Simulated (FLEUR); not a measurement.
Bi

```
CELL_PARAMETERS angstrom
1.96202 1.99440 1.94024
1.97902 -1.99850 -1.95314
-1.96612 2.02963 -1.97137
ATOMIC_POSITIONS crystal
Bi 0.00000 0.00000 0.50000
```

Space group P-1; a structure from a database of computed crystals, not necessarily the ambient phase; changed on purpose from its base cell (cell strained at random at fixed volume).

Level of theory: Kohn-Sham DFT of a periodic cell, PW91, all-electron (FLEUR).

Predict the electron density between the atoms.

Bi–Bi (3.42 Å): the density is about 0.16 e/Å³ at the midpoint.
Bi–Bi (3.45 Å): ρ is about 0.15 e/Å³ halfway.

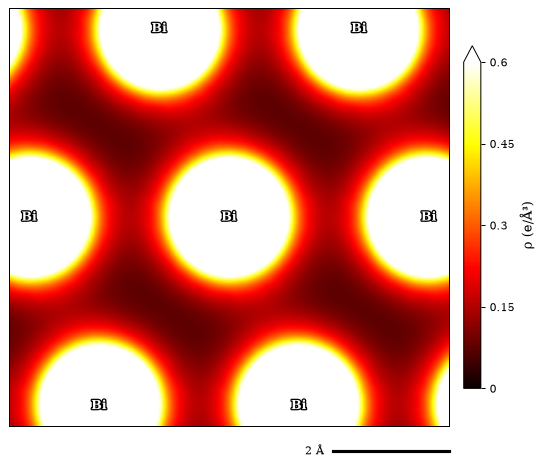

Computed electron density on the (100) plane of the conventional cell. 

Timing: the PW91 band structure behind this took 26 s on one thread of AMD EPYC 7B13 (Zen 3). The command was `inpgen -f crystal.txt -profile veryFastHighL; fleur; fleur (bands)`. The host was shared, so the time is rough.
